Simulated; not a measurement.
# Single-point calculation of W$_{3}$O$_{8}$ (part 2 of 2)

Continued. System: W$_{3}$O$_{8}$ (slab, 22 atoms in the cell). Method: DFT PBE, scalar-relativistic, plane waves, PAW, no spin polarisation; cutoff 420 eV, 5×5×1 k-mesh, Gaussian smearing of 0.05 eV. The structure derives from an entry of the Crystallography Open Database. It belongs to a series of runs on one base structure; here: extra bands: 30.

Geometry of the input (Å; fractional positions):
```
5.3430  0.0000  0.0000
0.0000  5.3430  0.0000
0.0000  0.0000  23.5803
W  0.5000  0.0000  0.3181
O  0.7500  0.2500  0.3297
O  0.2500  0.2500  0.3297
O  0.2500  0.7500  0.3297
O  0.7500  0.7500  0.3297
W  0.0000  0.5000  0.3414
O  0.5000  0.0000  0.4140
O  0.0000  0.5000  0.4157
W  0.5000  0.0000  0.4883
O  0.7500  0.2500  0.5000
O  0.2500  0.2500  0.5000
O  0.2500  0.7500  0.5000
O  0.7500  0.7500  0.5000
W  0.0000  0.5000  0.5117
O  0.5000  0.0000  0.5843
O  0.0000  0.5000  0.5860
W  0.5000  0.0000  0.6586
O  0.7500  0.2500  0.6703
O  0.2500  0.2500  0.6703
O  0.2500  0.7500  0.6703
O  0.7500  0.7500  0.6703
W  0.0000  0.5000  0.6819
```

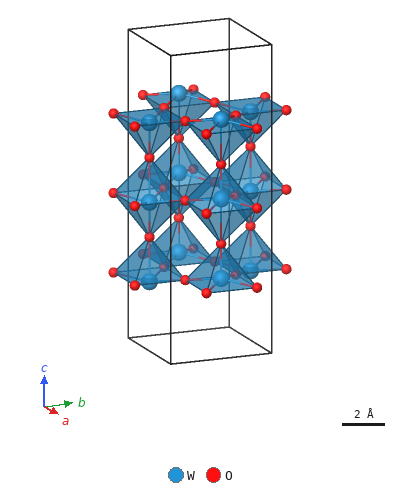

**Figure 1.** The structure (polyhedral view of the cell of the calculation, with the vacuum cut short, seen slightly off an axis; polyhedra are completed across the faces of the cell). An atom can appear more than once, as a periodic image.

Output, continued:
```
--- Stress (GPa, compression-positive) ---
       -0.496766       0.000000      -0.000000
        0.000000      -0.496766       0.000000
       -0.000000       0.000000      -0.238295
  P = ⅓ Tr σ = -0.4106 GPa (-4.106 kbar)
--- Band table (eV; the first three rows and the last of 6) ---
  k-point 0: bands = ["-74.4389", "-74.4389", "-74.3551", "-74.3551", "-74.2778", "-74.2774", "-38.9806", "-38.9806", "-38.7168", "-38.7168", "-38.7168", "-38.7168", "-38.6934", "-38.6894", "-38.6341", "-38.6341", "-38.6341", "-38.6341", "-38.5501", "-38.5501", "-38.4829", "-38.4829", "-38.4558", "-38.4558", "-18.4819", "-18.4690", "-17.9408", "-17.8611", "-17.8611", "-17.4119", "-17.2704", "-17.2210", "-16.8622", "-16.8382", "-16.7618", "-16.7618", "-16.7618", "-16.7618", "-16.1129", "-16.1129", "-7.1033", "-7.1032", "-6.8711", "-6.8603", "-6.6193", "-6.3674", "-5.6743", "-5.5864", "-5.5854", "-5.4880", "-5.0553", "-5.0378", "-5.0378", "-4.6979", "-4.6979", "-4.2046", "-4.0292", "-4.0292", "-3.9771", "-3.1705", "-3.1705", "-2.9915", "-2.9915", "-2.8729", "-2.8075", "-2.8075", "-2.6017", "-2.5945", "-2.5945", "-2.1014", "-2.1014", "-1.8849", "-1.8849", "-1.7991", "-1.7023", "-1.6969", "-1.3761", "-1.3761", "-1.3759", "-1.3759", "-0.9428", "-0.7632", "-0.7632", "-0.5326", "-0.5326", "-0.2666", "-0.2663", "0.3764", "0.7880", "0.7882", "1.0795", "1.4733", "1.4733", "1.5938", "1.7224", "1.7805", "1.7805", "3.2719", "3.2719", "4.3153", "4.3323", "4.7035", "4.7035", "4.7379", "4.7379", "4.8205", "5.2198", "5.3643", "5.3643", "5.4865", "5.4868", "5.5341", "5.5341", "5.7109", "5.7766", "5.8372", "6.5907", "6.8550", "7.3626", "8.0378"]
  k-point 1: bands = ["-74.4389", "-74.4389", "-74.3551", "-74.3551", "-74.2778", "-74.2774", "-38.9807", "-38.9806", "-38.7113", "-38.7113", "-38.7111", "-38.7111", "-38.6932", "-38.6899", "-38.6400", "-38.6400", "-38.6399", "-38.6399", "-38.5437", "-38.5437", "-38.4894", "-38.4894", "-38.4557", "-38.4557", "-18.3494", "-18.3346", "-17.8273", "-17.7719", "-17.7718", "-17.4303", "-17.2457", "-17.1314", "-16.9889", "-16.9603", "-16.8871", "-16.8870", "-16.8481", "-16.8087", "-16.3007", "-16.2398", "-6.7662", "-6.7662", "-6.5197", "-6.5039", "-6.2793", "-6.0252", "-5.6580", "-5.5254", "-5.3590", "-5.3578", "-4.9430", "-4.9414", "-4.8314", "-4.6760", "-4.6280", "-4.3028", "-4.0240", "-3.9900", "-3.9699", "-3.5382", "-3.4528", "-3.2776", "-3.2533", "-3.2073", "-3.1245", "-3.0455", "-2.9266", "-2.8350", "-2.7106", "-2.5018", "-2.1753", "-2.1697", "-2.1410", "-1.9857", "-1.8292", "-1.6258", "-1.6041", "-1.5915", "-1.5474", "-1.4208", "-1.4159", "-0.9266", "-0.8632", "-0.6232", "-0.5465", "-0.4410", "-0.4310", "0.1990", "1.5305", "1.5326", "1.6259", "1.6690", "1.7635", "1.8615", "1.8780", "1.9581", "2.0553", "3.3726", "3.4507", "4.1169", "4.2567", "4.4466", "4.5043", "4.5241", "4.5806", "4.9840", "4.9897", "5.0983", "5.2604", "5.2783", "5.3427", "5.4836", "6.0946", "6.2642", "6.2658", "6.6090", "6.8890", "7.1876", "7.6775", "7.7515"]
  k-point 2: bands = ["-74.4389", "-74.4389", "-74.3551", "-74.3551", "-74.2777", "-74.2775", "-38.9808", "-38.9807", "-38.6996", "-38.6996", "-38.6990", "-38.6990", "-38.6923", "-38.6911", "-38.6522", "-38.6522", "-38.6521", "-38.6521", "-38.5270", "-38.5269", "-38.5062", "-38.5062", "-38.4555", "-38.4555", "-17.9876", "-17.9634", "-17.5715", "-17.5591", "-17.5255", "-17.5254", "-17.4518", "-17.3384", "-17.1901", "-17.1901", "-17.1109", "-16.8838", "-16.8524", "-16.8219", "-16.7220", "-16.5462", "-5.8720", "-5.8715", "-5.7811", "-5.7336", "-5.5878", "-5.4517", "-5.3852", "-5.1451", "-4.8962", "-4.8665", "-4.8251", "-4.7690", "-4.6747", "-4.6620", "-4.5378", "-4.4869", "-4.2764", "-4.2380", "-4.1070", "-3.9876", "-3.9072", "-3.9036", "-3.7767", "-3.6393", "-3.5927", "-3.5097", "-3.4909", "-3.4516", "-3.3715", "-3.2431", "-3.1133", "-2.9486", "-2.9245", "-2.6144", "-1.7729", "-1.7259", "-1.6089", "-1.5909", "-1.2483", "-1.2259", "-1.1355", "-0.8766", "-0.8400", "-0.8135", "-0.7801", "-0.7500", "-0.5005", "-0.1981", "1.7291", "1.7826", "2.1235", "2.2396", "2.5764", "2.6240", "2.7834", "2.7850", "3.1505", "3.5189", "3.6505", "3.7473", "3.9195", "3.9920", "3.9929", "4.0636", "4.2329", "4.4067", "4.4169", "4.5136", "4.7327", "4.7382", "5.7054", "6.0171", "6.6737", "6.7418", "6.9632", "7.6224", "7.8324", "7.9481", "7.9504", "8.0604"]
  k-point 5: bands = ["-74.4389", "-74.4389", "-74.3551", "-74.3551", "-74.2776", "-74.2776", "-38.9806", "-38.9806", "-38.7201", "-38.7201", "-38.7143", "-38.7143", "-38.6916", "-38.6913", "-38.6371", "-38.6371", "-38.6312", "-38.6312", "-38.5536", "-38.5472", "-38.4861", "-38.4797", "-38.4558", "-38.4558", "-18.1670", "-18.1566", "-18.0468", "-18.0350", "-17.6568", "-17.5749", "-17.2507", "-17.2037", "-16.9577", "-16.9467", "-16.8395", "-16.8334", "-16.7964", "-16.7964", "-16.2971", "-16.1483", "-7.0109", "-7.0058", "-6.6731", "-6.6656", "-6.5157", "-6.1771", "-5.5976", "-5.5721", "-5.0790", "-4.9665", "-4.7091", "-4.6495", "-4.1344", "-4.0282", "-4.0215", "-4.0143", "-3.9737", "-3.8490", "-3.5381", "-3.5159", "-3.4819", "-3.3680", "-3.1080", "-3.0171", "-3.0131", "-3.0082", "-2.8732", "-2.6890", "-2.5668", "-2.5661", "-2.5253", "-2.3217", "-2.2557", "-2.2209", "-2.1823", "-2.0762", "-1.9939", "-1.9272", "-1.8415", "-1.8324", "-1.8089", "-1.7905", "-1.5135", "-1.3660", "-1.2010", "-1.1909", "-0.6101", "-0.5691", "1.5665", "1.7881", "1.8016", "1.8242", "1.8354", "2.0345", "3.3161", "3.4556", "3.7432", "3.7446", "4.0888", "4.0898", "4.1320", "4.2688", "4.3574", "4.4777", "4.4857", "4.4882", "4.6727", "4.7060", "5.2549", "5.5077", "5.9049", "6.0460", "6.7010", "6.7128", "6.8829", "7.1023", "7.2070", "7.2317", "7.2810", "7.3194"]
```

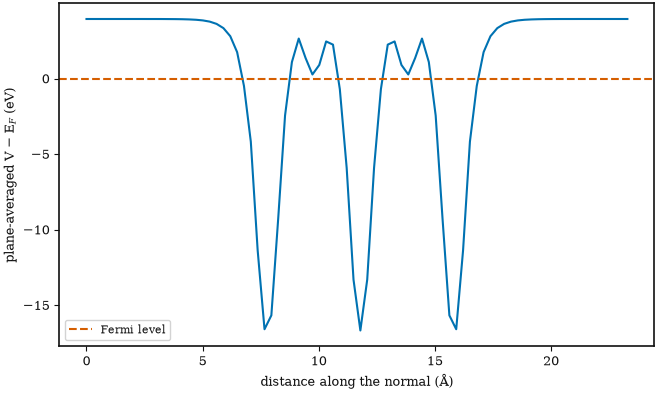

**Figure 2.** Plane average of the electrostatic potential energy of an electron across the cell, from the Fermi level. The vacuum level lies 3.94 eV above the Fermi level.

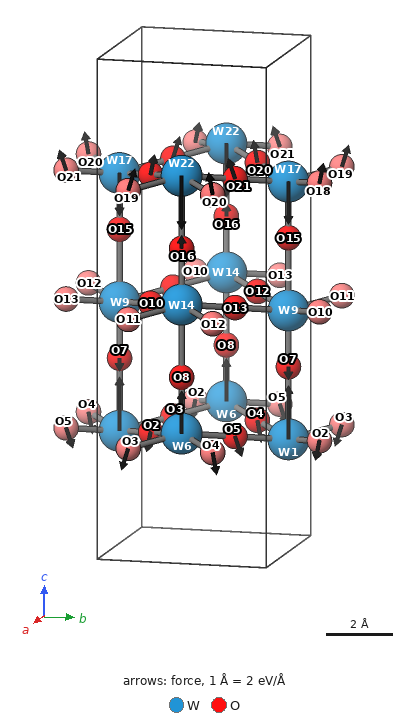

**Figure 3.** Forces on the atoms as black arrows (ball-and-stick view of the cell of the calculation, with the vacuum cut short, seen slightly off an axis; neighbours outside the cell are drawn fainter; atoms are numbered from 1 in the order of the input). The largest act on W1, W22 (3.39 eV/Å); W6, W17 (2.70 eV/Å); O2, O3, O4, O5, O18, O19 and 2 more (1.43 eV/Å). The geometry is not a stationary point of this energy.

Key numbers:

- outcome: converged
- electrons treated: 180
- free energy: −71388.3558 eV
- work function, top face: 3.94 eV
- work function, bottom face: 3.94 eV
- Fermi energy: 1.751 eV
- gap on the k-point mesh: none (metallic)
- work function (upper face): 3.94 eV
- largest force (length of the vector): 3.391 eV/Å
- hardware: 2 threads of Intel Xeon (Granite Rapids), 32 GiB of memory available, shared host
- wall time: 17 s (CPU time 32 s)
- peak memory: 1.3 GiB

Spin–orbit coupling is left out, which matters for W.
